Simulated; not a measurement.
Input of the run:

```yaml
crystal:
  lattice:
    - [-1.83855, 1.83855, 3.0941]
    - [1.83855, -1.83855, 3.0941]
    - [1.83855, 1.83855, -3.0941]
  atoms:
    - { symbol: "Y", position: [0.0, 0.0, 0.0] }
    - { symbol: C, position: [0.6049, 0.6049, 0.0] }
    - { symbol: C, position: [0.3951, 0.3951, 0.0] }
hamiltonian:
  xc: pbesol
  pseudopotentials: { kind: paw }
kpoints:
  mp_grid: { grid: [10, 10, 10] }
  band_path:
    path:
      - [[0.0, 0.0, 0.0], [0.5, -0.5, 0.0], [0.5, -0.5, 0.1765436914], [0.3382718457, -0.3382718457, 0.3382718457], [0.0, 0.0, 0.0], [0.5, 0.5, -0.5], [0.6617281543, 0.3382718457, -0.3382718457], [0.5, 0.0, 0.0], [0.75, -0.25, -0.25], [0.8234563086, 0.1765436914, -0.5], [0.5, 0.5, -0.5]]
      - [[0.5, -0.5, 0.0], [0.75, -0.25, -0.25]]
    npoints: 14
scf:
  occupations: { method: fermi_dirac, width: 0.05 }
  n_extra_bands: 7
output:
  forces: true
  stress: true
  eigenvalues: true
  fatbands: true
```

System: YC₂, space group I4/mmm, 3 atoms in the primitive cell.

PBEsol, built-in PAW, no spin polarisation, no spin-orbit coupling, 10×10×10 k mesh, 420 eV cutoff, Fermi-Dirac smearing of 0.05 eV.

What will the band structure look like? The path is Γ–X–Y–Σ–Γ–Z–Σ1–N–P–Y1–Z|X–P.

A metal: 2 bands cross the Fermi level along this path. Bands cross the Fermi level on Γ–X, Y–Σ, Σ–Γ, Γ–Z, Z–Σ1, N–P, P–Y1, Y1–Z and X–P, and not on X–Y and Σ1–N. At Σ1 the nearest levels lie 3.28 eV below and 1.73 eV above the Fermi level.

The PAW data sets were made with another functional. The cell is at −4 GPa in this functional. In reduced coordinates of the cell that was run, X is (0.5, −0.5, 0), Y is (0.5, −0.5, 0.177), Σ is (0.338, −0.338, 0.338), Z is (0.5, 0.5, −0.5), Σ1 is (0.662, 0.338, −0.338), N is (0.5, 0, 0), P is (0.75, −0.25, −0.25) and Y1 is (0.823, 0.177, −0.5).

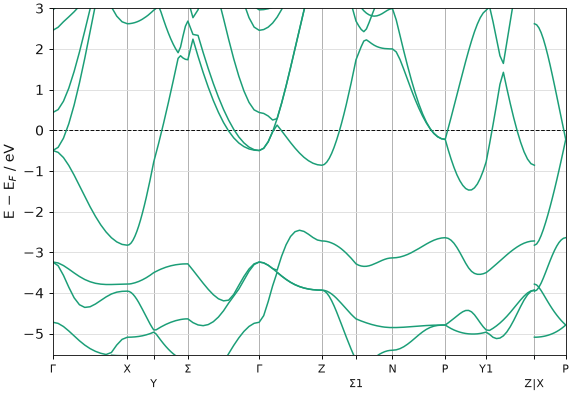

Band structure. Energies are counted from the Fermi level.

Run time: the PBEsol band structure behind this (3 atoms in its input) took 2.6 s on 2 threads of Intel Xeon Platinum 8488C (Sapphire Rapids), with a peak memory of 0.42 GiB. The command was `dft run input.yaml --threads 2 --pin off --max-ram 5632MiB --backend cpu --events-out ev --progress --plain --runs-dir out`. The host was shared with other jobs. The program was a development build.
